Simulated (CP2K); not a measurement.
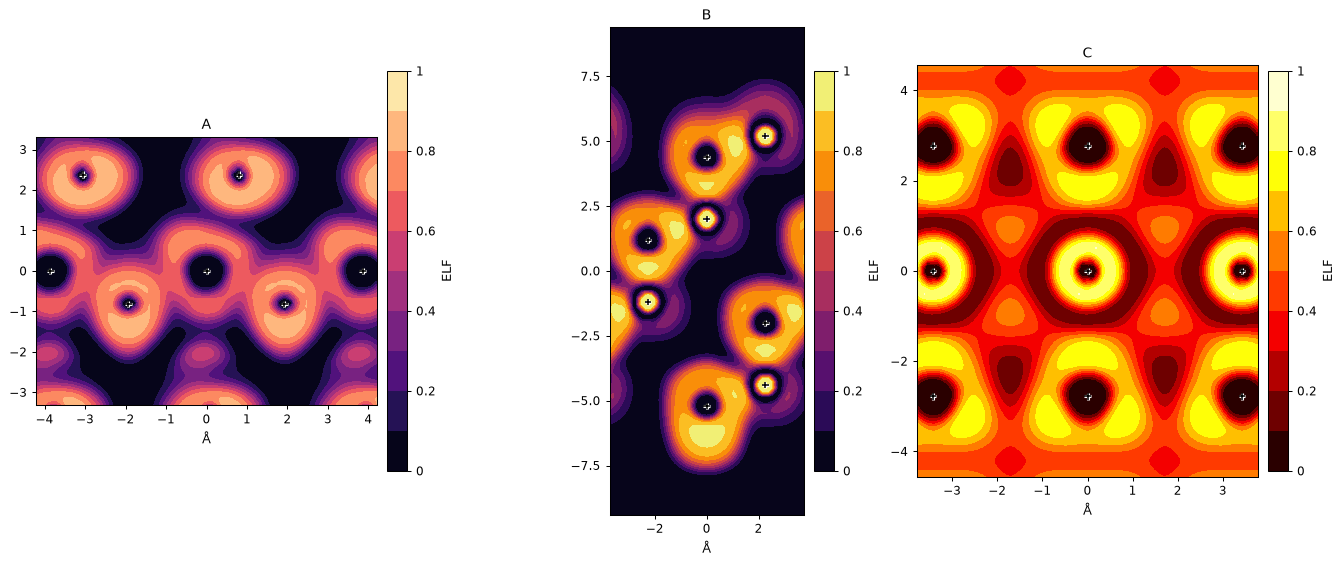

The ELF of 3 systems, each on a plane through atoms (crosses mark nuclei in the plane).

These are results of Kohn-Sham DFT of a periodic cell, PBE, GTH-PBE with UZH-TZVP basis (CP2K 2026.2), not measurements.

System 1: TiSi2, the (100) plane of the conventional cell. Space group Immm; a cell that goes back to a database of computed crystals (as listed there, or changed since), not necessarily the ambient phase.

```
Ti Si
1.0
     0.90780   -1.69305   -2.23314
     1.22668   -2.28777    2.23314
    -7.42426   -3.98082    0.00000
Ti Si
2 4
Direct
  0.50000 0.50000 0.50000
  0.00000 0.00000 0.00000
  0.50000 0.50000 0.82992
  0.00000 0.00000 0.32992
  0.00000 0.00000 0.67008
  0.50000 0.50000 0.17008
```

System 2: BeTe (slab), the (110) plane of the calculation cell, a cut from vacuum to vacuum. Not relaxed (largest force 1.3 eV/Å).

System 3: HPbNO4, the (010) plane of the conventional cell. Space group P1; a generated structure, not necessarily the stable one; not relaxed (largest force 0.7 eV/Å); computed pressure about 2 GPa in this cell.

```
CELL_PARAMETERS angstrom
3.85724 0.00000 0.00000
0.17568 4.33430 0.00000
0.70265 0.81828 5.88638
ATOMIC_POSITIONS crystal
H 0.61511 0.89559 0.19844
Pb 0.64597 0.44651 0.91685
N 0.71474 0.23810 0.50058
O 0.16958 0.47007 0.77768
O 0.62919 0.97045 0.49845
O 0.56424 0.92583 0.03849
O 0.78022 0.42250 0.31951
```

Q: Which map belongs to which system?

A: Panel A is system 3, HPbNO4: the plane holds Pb and O. Pb–O (2.10 Å): the ELF peaks at about 0.80 in the valence shell of O, 0.6 Å from its nucleus, and is about 0.60 at the midpoint. Panel B is system 2, BeTe: the plane holds Te and Be. Be–Te (2.40 Å): the ELF peaks at about 0.90 between the atoms, as expected for a shared electron pair. Panel C is system 1, TiSi2: the plane holds Ti and Si. Ti–Si (2.78 Å): the ELF peaks at about 0.80 in the valence shell of Si, 0.9 Å from its nucleus, and is about 0.45 at the midpoint.

Run times: 3 timed runs behind this took 48 s to 7.2 min of wall time each, on 1 to 4 threads of Arm Neoverse N1 or Intel Xeon Platinum 8488C (Sapphire Rapids). Of these: PBE single point, 7.2 min on one thread. Launch command of the longest: `OMP_NUM_THREADS=1 cp2k.psmp -i tisi2_scf.inp -o tisi2_scf.out`. The hosts were shared with other jobs.
